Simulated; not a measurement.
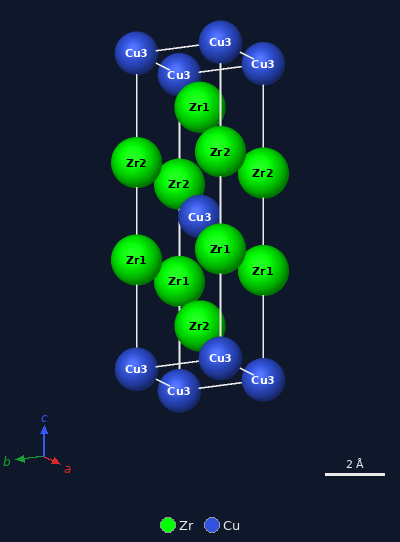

*The structure (spheres-only view of the cell 2 times as large as that of the calculation, set on its symmetry axes, seen at an oblique angle; atoms are numbered from 1 in the order of the input). An atom can appear more than once, as a periodic image.*

## Single-point calculation of Zr$_{2}$Cu

The run: single-point calculation of Zr$_{2}$Cu (I4/mmm, 3 atoms in the cell). Method and program: DFT, PBE, plane waves, PAW, Ueff = 8 eV on Cu d, no spin polarisation.

The structure derives from an entry of the Crystallography Open Database. Figures and captions count atoms from 1; the log counts them from 0 in places.

**The input**
```yaml
crystal:
  lattice:
    - [-1.6110240943, 1.6110240943, 5.5858856589]
    - [1.6110240943, -1.6110240943, 5.5858856589]
    - [1.6110240943, 1.6110240943, -5.5858856589]
  atoms:
    - { symbol: Zr, position: [0.3459054719, 0.3459054719, 0.0] }
    - { symbol: Zr, position: [0.6540945281, 0.6540945281, 0.0] }
    - { symbol: Cu, position: [0.0, 0.0, 0.0] }
basis:
  ecutwfc: 420
  ecutrho_ratio: 4
kpoints:
  mp_grid: { grid: [14, 14, 14] }
hamiltonian:
  xc: pbe
  hubbard: { sites: [{ species: Cu, l: d, u_eff: 8.0 }], double_counting: fll }
scf:
  occupations: { method: gaussian, width: 0.05 }
  n_extra_bands: 8
output:
  forces: true
  stress: true
```

Run on 4 threads of Arm Neoverse V2, 24 GiB of memory available, shared host.

Launch command:
```bash
dft run input.yaml --threads 4 --pin off --max-ram 9216MiB --backend cpu --events-out ev --progress --plain --runs-dir out
```

**Output**
```
basis.fft_grid_basis auto: the FFT boxes are laid along the combinations [[1, 0, 1], [0, 1, 1], [0, 0, 1]] of the cell's own vectors, 3.222, 3.222 and 6.033 Å long. The dense box has 24×24×45 points. Along the cell's own vectors, as sized, it would have 45×45×45, 3.52 times as many. Of the 16 symmetry operations that the crystal satisfies within crystal.symmetry.tolerance (time reversal apart; of a slab, those that keep its plane) the dense box along the cell's own vectors carries 16, and the one as laid loses 12 of those. basis.fft_grid_basis: typed keeps the cell's own vectors: state it where this run's energies or levels are differenced outside the engine with another run's, or held beside a run that keeps those vectors.
Zr: projections on atomic orbitals take those of the free atom [Ar 3d10] 4s2 4p6 4d2 5s2, of charge +0.00 (hamiltonian.pseudopotentials.projection_atoms); the dataset's partial waves leave at most 4.4e-6 of an orbital's norm unspanned inside its sphere
Cu: projections on atomic orbitals take those of the free atom [Ne] 3s2 3p6 3d10 4s1, of charge +0.00 (hamiltonian.pseudopotentials.projection_atoms); the dataset's partial waves leave at most 2.0e-6 of an orbital's norm unspanned inside its sphere
scf.n_extra_bands = 8 over 22 filled bands (N_el = 43.0): the run solves 30 bands
Engine: dft, aarch64-unknown-linux-gnu
Pseudopotentials: kind: paw
Pseudopotential: Zr, paw, valence charge 12, recommended cutoff 420 eV (normal), Zr.paw
Pseudopotential: Cu, paw, valence charge 19, recommended cutoff 420 eV (normal), Cu.paw
Functional definition: PBE
  parameter kappa = 0.804
  parameter beta = 0.06672455060314922
  exchange = pbe_x(kappa = kappa, mu = beta*pi^2/3)
  correlation = pbe_c(beta = beta)
Crystal: 3 atoms, lattice volume = 57.990 Å³
Basis set: ecut = 420 eV, 1111 PW (Γ), FFT grids on a1+a3, a2+a3, a3, exchange–correlation on 48×48×90 points (8 copies of the dense FFT grid, shifted against one another)
Bands: 30, of which v1, the nominal top of the filled ones, is band 22 counted from 1 (21 counted from 0)
Symmetry: 16 space group operations
Space group: I4/mmm (ITA 139), of the structure as read, at distance tolerance 3.9e-5 Å
k-points: 244 of 2744
Non-local potential: Zr, projectors of the file, l = 0: 3, l = 1: 2, l = 2: 2, l = 3: 2
Non-local potential: Cu, projectors of the file, l = 0: 3, l = 1: 2, l = 2: 3, l = 3: 1
PAW form: soft (Blöchl's): semilocal exchange-correlation on the pseudo side does not see the compensation charge
PAW one-centre angular grid: Zr, 590 points (default); XC on 64 Gauss nodes
PAW one-centre angular grid: Cu, 590 points (default); XC on 64 Gauss nodes
Initial density: superposition of atomic densities (chi_scale 0.1, normalization cell, long waves of neutral atoms under a Hubbard term (reshape's long-wave potential 0.02 eV rms, cloud 3.07 Å wide))
Initial wavefunctions: pseudopotential atomic-orbital guess
Functional: x = pbe(κ = 0.804, μ = 0.2195149727645171), c = pbe(β = 0.06672455060314922)
SCF iter   1: F=—  HF=-14999.985316 eV  |F-HF|=—  |Δ(HF+E_count)|=         —  Δρ=4.64e-1  dr2=1.27e2  ethr=3.10e-3  ⟨swp⟩=4.2  Hψ=25417  notcnv=0
preconditioner: auto → Kerker (q_TF=auto, 2.596 Å⁻¹)  [metal: Δε(μ)=0.005 eV  Ē_g=4.791 eV  σ=0.050 eV  W_gap=0.05  n_scr=20 (ndim 8)  ℏωp=21.3 eV  f_vac=0.000  D(μ)=4.25/eV (n_scr^D=50)]
SCF iter   2: F=—  HF=-15009.044921 eV  |F-HF|=—  |Δ(HF+E_count)|=    9.06e0  Δρ=3.45e-1  dr2=3.36e1  ethr=3.10e-3  ⟨swp⟩=3.8  Hψ=27849  notcnv=0  defer=608
SCF iter   3: F=—  HF=-14992.661101 eV  |F-HF|=—  |Δ(HF+E_count)|=    1.64e1  Δρ=1.07e-1  dr2=3.76e0  ethr=3.10e-3  ⟨swp⟩=4.1  Hψ=20350  notcnv=0  defer=640
SCF iter   4: F=—  HF=-14992.300379 eV  |F-HF|=—  |Δ(HF+E_count)|=   3.61e-1  Δρ=2.60e-2  dr2=6.39e-1  ethr=3.10e-3  ⟨swp⟩=2.3  Hψ=16240  notcnv=0  defer=600
SCF iter   5: F=—  HF=-14992.380342 eV  |F-HF|=—  |Δ(HF+E_count)|=   8.00e-2  Δρ=2.12e-2  dr2=1.78e-1  ethr=1.49e-3  ⟨swp⟩=2.3  Hψ=13305  notcnv=0  defer=590
SCF iter   6: F=—  HF=-14992.337740 eV  |F-HF|=—  |Δ(HF+E_count)|=   4.26e-2  Δρ=4.96e-3  dr2=6.59e-3  ethr=4.14e-4  ⟨swp⟩=2.2  Hψ=13128  notcnv=0  defer=593
SCF iter   7: F=—  HF=-14992.338411 eV  |F-HF|=—  |Δ(HF+E_count)|=   6.72e-4  Δρ=2.77e-3  dr2=2.59e-3  ethr=1.53e-5  ⟨swp⟩=2.1  Hψ=8640  notcnv=0  defer=593
SCF iter   8: F=—  HF=-14992.338338 eV  |F-HF|=—  |Δ(HF+E_count)|=   7.38e-5  Δρ=1.20e-3  dr2=7.23e-4  ethr=6.03e-6  ⟨swp⟩=1.1  Hψ=6755  notcnv=0  defer=593
SCF iter   9: F=—  HF=-14992.338246 eV  |F-HF|=—  |Δ(HF+E_count)|=   9.16e-5  Δρ=5.01e-4  dr2=1.37e-4  ethr=1.68e-6  ⟨swp⟩=1.7  Hψ=7402  notcnv=0  defer=593
SCF iter  10: F=—  HF=-14992.338224 eV  |F-HF|=—  |Δ(HF+E_count)|=   2.17e-5  Δρ=8.58e-5  dr2=3.79e-6  ethr=3.19e-7  ⟨swp⟩=2.0  Hψ=8720  notcnv=0  defer=593
SCF iter  11: F=—  HF=-14992.338223 eV  |F-HF|=—  |Δ(HF+E_count)|=   1.44e-6  Δρ=4.53e-6  dr2=1.58e-8  ethr=2.33e-10  ⟨swp⟩=3.6  Hψ=27160  notcnv=0
SCF iter  12: F=-14992.338223 eV  HF=-14992.338223 eV  |F-HF|=3.35e-10  |Δ(HF+E_count)|=   1.39e-9  Δρ=9.87e-7  dr2=4.35e-10  ethr=3.67e-11  ⟨swp⟩=1.4  Hψ=17608  notcnv=0
SCF 1 converged in 12 iterations: F = -14992.338223 eV  dr2 = 4.35e-10
  greatest PAW one-centre occupation: 1.000 electrons in one spin orbital (limit 2), on the Cu atom at site 2 (counted from 0), in its partial waves of l = 0
```

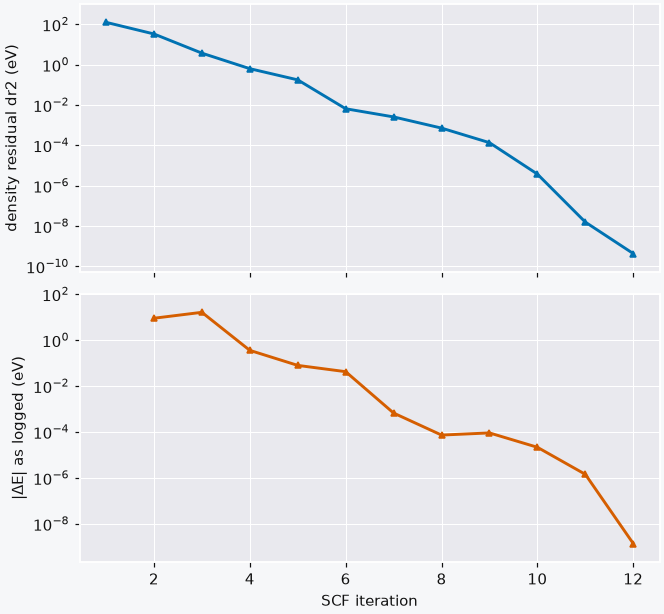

*Convergence of the self-consistent field: density residual dr2 and size of the energy change against the SCF iteration.*

The residual falls at every step.

```
SCF converged after 12 iterations
Free energy (F): -14992.338223 eV
Harris-Foulkes:  -14992.338223 eV  (|F-HF|=3.35e-10)
Internal energy: -14992.336552 eV  (E = F + TS)
E sigma→0 (E₀):  -14992.337387 eV
Entropy (-TS):   -0.001671 eV (-0.557 meV/atom)
Fermi energy:    14.618305 eV
--- Per-component energies (eV) ---
  E_band       = -602.232650
  E_kinetic    = 967.671579
  E_local      = -6476.144836  (includes V_loc(G=0)·N_el)
  E_nonlocal   = 555.777919
  E_hartree    = 2753.941840
  E_xc         = -412.631459
  E_vxc        = -497.054304  (∫ρ·V_xc dr)
  E_hubbard    = 0.676720  (on-site DFT+U / exact-exchange correction)
  E_vhub       = -37.956457  (the Hubbard potential's part of the band-sum identity)
  E_paw        = -7576.124164  (= ΣΔE_a)
  E_vpaw       = -622.409079  (= ΣTr[D̂ρ^β])
  E_aug_tail   = 0.000325  (compensation charges beyond the density's cutoff)
  E_ewald      = -4805.504474
  E_smearing   = -0.001671  (= −TS)
  E_closure    = 0.000000  (closes the sum)
  Σ components = -14992.338223   (vs F -14992.338223, Δ=0.00e0)
--- Forces (eV/Å), atoms counted from 1 ---
  atom   1  Zr     0.00000000     0.00000000    -0.30257187
  atom   2  Zr     0.00000000     0.00000000     0.30257187
  atom   3  Cu     0.00000000     0.00000000     0.00000000
  max |Σ_I F_I| component: 1.11e-16 eV/Å
--- Stress (GPa, compression-positive) ---
        2.955281       0.000000       0.000000
        0.000000       2.955281       0.000000
       -0.000000       0.000000       3.325503
  P = ⅓ Tr σ = 3.0787 GPa (30.787 kbar)
Occupation matrices written to [file]
```

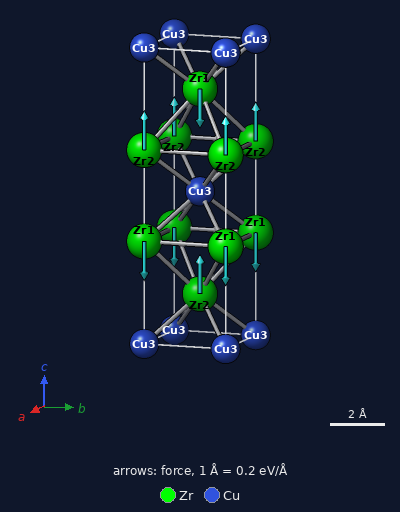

*Forces on the atoms as teal arrows (ball-and-stick view of the cell 2 times as large as that of the calculation, set on its symmetry axes, seen slightly off an axis; atoms are numbered from 1 in the order of the input).*

The largest act on Zr1, Zr2 (0.30 eV/Å). The geometry is not a stationary point of this energy.

**Key numbers**

| quantity | value |
| --- | --- |
| outcome | converged |
| space group (tolerance 0.01 Å) | I4/mmm (139) |
| electrons treated | 43 |
| free energy | −14992.3382 eV |
| Fermi energy | 14.618 eV |
| pressure | 3.08 GPa |
| largest force (length of the vector) | 0.303 eV/Å |
| wall time | 8.3 s (CPU time 32 s) |
| peak memory | 0.85 GiB |

**Notes**

Settings chosen away from the usual ones: scf.n_extra_bands = 8, hamiltonian.hubbard = {"sites": [{"species": "Cu", "l": "d", "u_eff": 8.0}], "double_counting": "fll"}.
